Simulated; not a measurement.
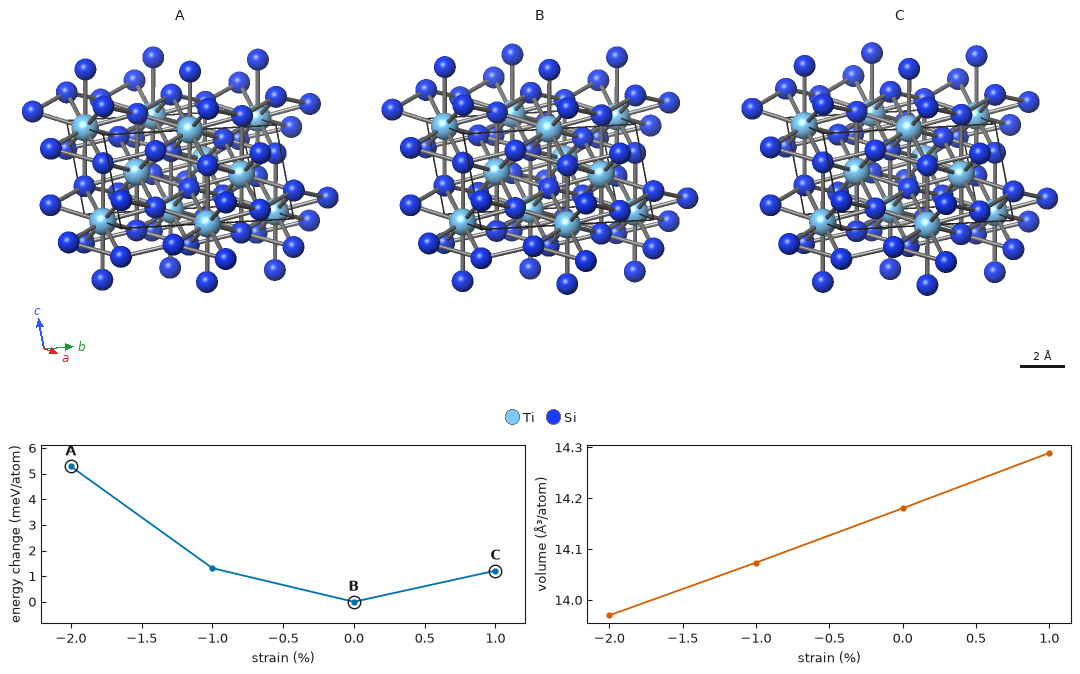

Members of a series of calculations on a crystal of TiSi$_{2}$ (set up in Fddd), marked on the first curve. A ball-and-stick model of the conventional cell (2 times the calculation's cell), seen slightly off an axis. Lengths and directions refer to the drawn axes.

Method: DFT PBE, scalar-relativistic, plane waves, PAW. Settings: plane-wave cutoff 420 eV; k-point mesh 10 × 10 × 10; occupations gaussian; smearing width 0.1 eV; no spin polarisation.

Q: Which kind of strain is it, and how does the structure respond?

A: Uniaxial strain along c; a, b and atoms relaxed. A (strain −2.0 %): energy change 5.3 meV/atom, volume 13.97 Å³ per atom. B (strain 0.0 %): energy change 0.0 meV/atom, volume 14.18 Å³ per atom. C (strain 1.0 %): energy change 1.2 meV/atom, volume 14.29 Å³ per atom. The rest compares A with C. The volume changes by +2.3 %, with a 4.794 → 4.815 Å (+0.4 %), b 8.582 → 8.549 Å (−0.4 %), c 4.687 → 4.831 Å (+3.1 %), α 89.9° → 90.0°, β 119.6° → 120.4°, γ 90.1° → 89.9°. Some distances before and after: Si–Ti 2.746 → 2.806 Å, Si–Ti 2.720 → 2.775 Å, Si–Ti 2.762 → 2.754 Å.

Wall times with 6 atoms in the input, where recorded: PBE single point, 24 s on one thread of Arm Neoverse V1; PBE cell relaxation (3 runs), 4.5 to 4.9 min each on one thread of Arm Neoverse V2. Each time covers all that its run computed. The hosts were shared, so the times are rough. The program was a development build.
